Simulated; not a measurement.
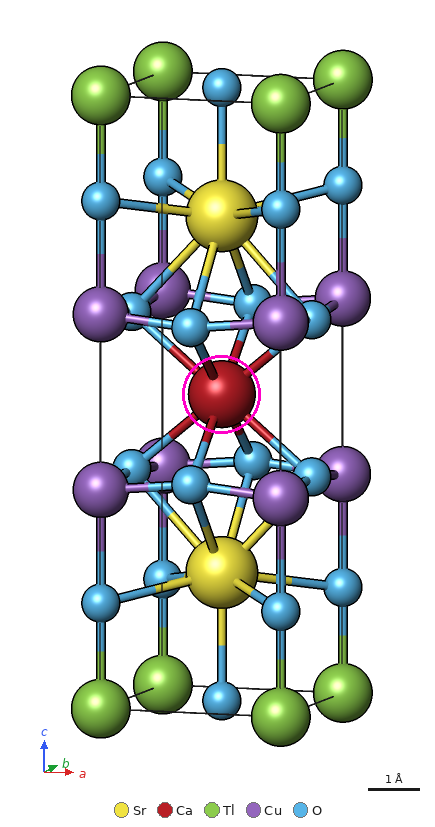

Shown here is a ball-and-stick view of the crystal, taken slightly off an axis. The edges of the conventional unit cell are marked.

Bond cut-offs: Ca–O up to 3.10 Å, Cu–O up to 2.39 Å, O–Sr up to 3.39 Å, O–Tl up to 2.67 Å (cut-off distances).

Q: Find the formula by counting the atoms in the cell.

A: Sr2CaTlCu2O7. The cell holds 2 Sr, 1 Ca, 1 Tl, 2 Cu, 7 O, counting shared atoms by their share.

Q: What element is marked by the ring, and how is it coordinated?

A: It is the only calcium atom in the cell, bonded to eight O in a distorted cubic arrangement at about 2.5 Å.

Q: What kind of lattice is this?

A: Primitive tetragonal.

Q: State the space group and its number.

A: P4/mmm (No. 123).

The starting point was a structure listed in the Materials Project. Earlier steps of the study may have refined or changed the cell and positions. The program was used for an electronic-structure calculation on it.

The run behind this (13 atoms in its input) took 44 s of wall time on one thread of Arm Neoverse V1. The command was `dft run input.yaml --threads 1 --pin off --max-ram 2560MiB --backend cpu --events-out ev --progress --plain --runs-dir out`. The host was shared with other jobs. The program was a development build.
